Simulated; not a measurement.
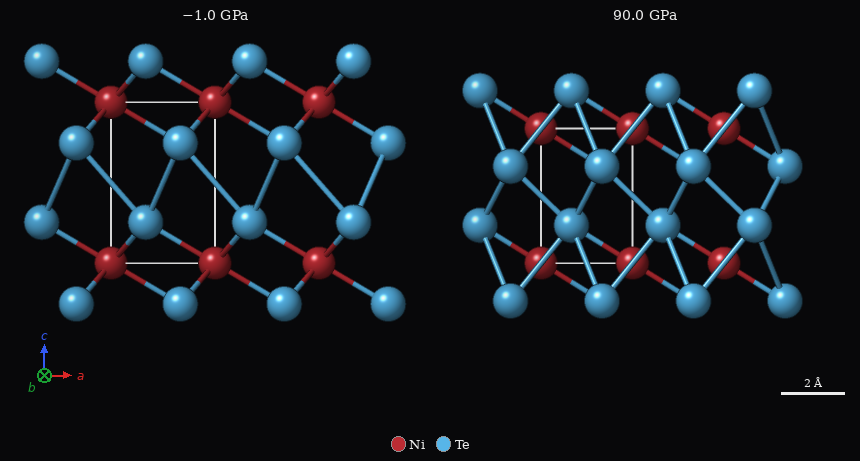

A crystal of NiTe2 (set up in P-3m1), relaxed (cell and atoms) at several target pressures. The picture shows the first and the last member. A ball-and-stick model of the cell of the calculation, repeated 2 × 1 × 1 with one cell outlined, seen along the b axis.

Computed with an electronic-structure code: DFT PBE+D3(BJ), scalar-relativistic, plane waves, PAW. (plane-wave cutoff 420 eV; k-point mesh 12 × 12 × 8 at −1.0 to 12.0, 15 × 15 × 10 at 25.0 to 90.0 GPa; occupations gaussian; smearing width 0.1 eV; no spin polarisation; cell and atoms relaxed; force threshold 0.008 eV/Å)

```json
{"pressure (GPa)": "−1.0", "volume (Å³/atom)": "22.167", "a (Å)": "3.854", "c (Å)": "5.169"}
{"pressure (GPa)": "0.0", "volume (Å³/atom)": "21.790", "a (Å)": "3.841", "c (Å)": "5.117"}
{"pressure (GPa)": "1.0", "volume (Å³/atom)": "?", "a (Å)": "?", "c (Å)": "?"}
{"pressure (GPa)": "4.0", "volume (Å³/atom)": "20.730", "a (Å)": "3.795", "c (Å)": "4.987"}
{"pressure (GPa)": "12.0", "volume (Å³/atom)": "19.305", "a (Å)": "3.722", "c (Å)": "4.827"}
{"pressure (GPa)": "25.0", "volume (Å³/atom)": "17.799", "a (Å)": "3.632", "c (Å)": "4.675"}
{"pressure (GPa)": "50.0", "volume (Å³/atom)": "16.034", "a (Å)": "3.515", "c (Å)": "4.497"}
{"pressure (GPa)": "90.0", "volume (Å³/atom)": "14.360", "a (Å)": "3.392", "c (Å)": "4.323"}
```

> Estimate the missing row from the others, and compare with the calculation.

Murnaghan's form V = V₀(1 + B′P/B₀)^(−1/B′), with V₀ = 21.790 Å³ from the row at zero pressure, fits the other rows with B₀ = 75.2 GPa and B′ = 4.45 (largest miss 0.076 Å³). At 1.0 GPa it gives 21.790 × (1 + 4.45 × 1.0/75.2)^(−1/4.45) = 21.510 Å³ per atom. The calculation gives 21.478 Å³/atom (a = 3.829 Å, c = 5.076 Å). The estimate is 0.032 Å³/atom too high. From the first member to the last: Te–Te 3.380 → 2.725 Å, Te–Te 3.854 → 3.392 Å, Te–Te 3.442 → 3.120 Å.

The whole series:

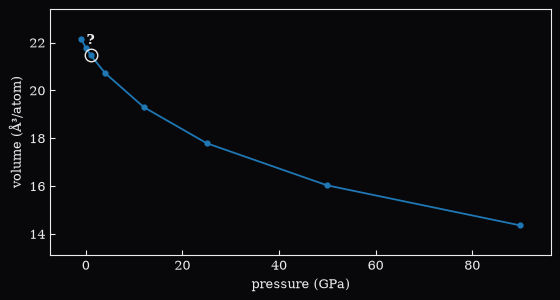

Run times: 8 of the runs behind this (inputs of 3 atoms) took 80 s to 2.3 min of wall time each (median 1.7 min), on one thread of Arm Neoverse V1 (where recorded). For example: PBE+D3(BJ) cell relaxation, 1.8 min. Some hosts were shared with other jobs. The program was a development build.
